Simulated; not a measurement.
ZnCu

```cif
data_structure
_symmetry_space_group_name_H-M 'P 1'
_symmetry_Int_Tables_number 1
_cell_length_a 2.8849
_cell_length_b 2.8849
_cell_length_c 2.8849
_cell_angle_alpha 90.000
_cell_angle_beta 90.000
_cell_angle_gamma 90.000
_cell_volume 24.01
loop_
_atom_site_label
_atom_site_type_symbol
_atom_site_fract_x
_atom_site_fract_y
_atom_site_fract_z
_atom_site_occupancy
Zn1 Zn 0.50000 0.50000 0.50000 1
Cu1 Cu 0.00000 0.00000 0.00000 1
```

Space group Pm-3m; computed pressure about 5 GPa in this cell.

Method: Kohn-Sham DFT of a periodic cell, r2SCAN, built-in PAW.

> What will maps of the valence pseudo-density and electron localisation function show?

Zn–Cu (2.50 Å): the density is about 0.29 e/Å³ at the midpoint; the ELF is about 0.25 at the midpoint; no localised pair shows between them.

> Does the calculation make it a metal, or give it a gap?

It has no gap at the Fermi level at this level of theory.

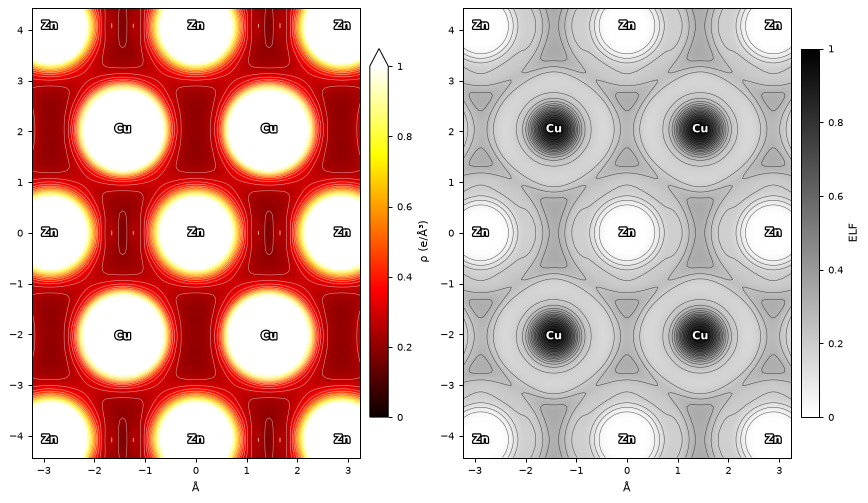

Computed valence pseudo-density and electron localisation function on the (011̄) plane of the conventional cell, in this order. 

Core electrons are frozen (PAW), and the valence fields are smoothed inside the atomic spheres.

The r2SCAN single point behind this (2 atoms in its input) needed 3.7 s (wall time) on 2 threads of Arm Neoverse N1, with a peak memory of 0.36 GiB. Launch command: `dft run input.yaml --threads 2 --pin off --max-ram 5632MiB --backend cpu --events-out ev --progress --plain --runs-dir out`. The host was shared, and the program was a development build.
